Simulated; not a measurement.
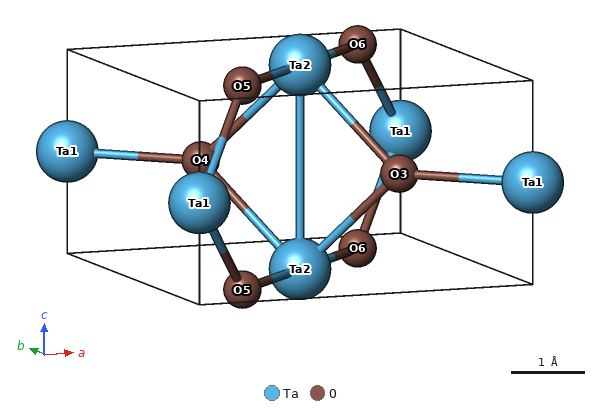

The starting point is solid TaO2 (set up in P4_2/mnm). Style: ball-and-stick. Shown: the cell of the calculation, slightly off an axis.

Theory: DFT PBEsol, scalar-relativistic, plane waves, PAW. Set-up: plane-wave cutoff 420 eV; k-point mesh 8 × 8 × 12; occupations gaussian; smearing width 0.1 eV; no spin polarisation.

Change: The volume is changed by −6.0 %. The cell's shape and the atoms are relaxed at that volume.

Q: What does the calculation give for the changed structure?

A: Cell: a = b 4.951 → 4.858 Å (−1.9 %), c 2.851 → 2.783 Å (−2.4 %). Volume −6.0 %. The largest moves relative to the cell, 0.010 Å, are those of O3, O4, O5 and O6. O6 goes along [−1 −1 0]. Ta stays in place. Among the bonded contacts that change: Ta–Ta 2.851 → 2.783 Å, O–Ta 2.006 → 1.959 Å, O–Ta 2.065 → 2.029 Å. The space group stays P4_2/mnm (No. 136). Energy change: +39.8 meV per atom. Pressure: 0.0 GPa before, 19.3 GPa after.

Drawn alike, the variant:

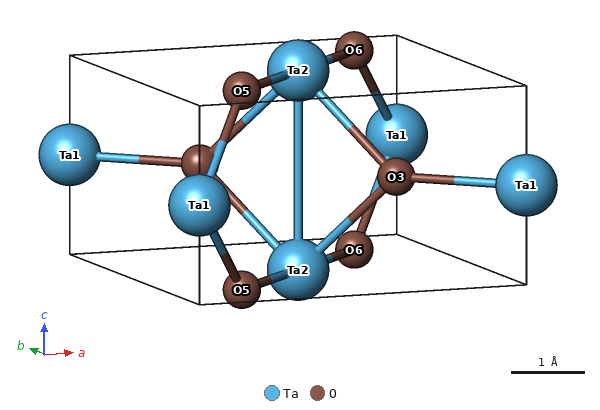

Wall time of the runs with 6 atoms in the input: PBEsol fixed-volume relaxation, 62 s; PBEsol cell relaxation, 92 s. They ran on one thread of Intel Xeon Platinum 8488C (Sapphire Rapids). Each time covers all that its run computed. The hosts were shared, and the program was a development build.
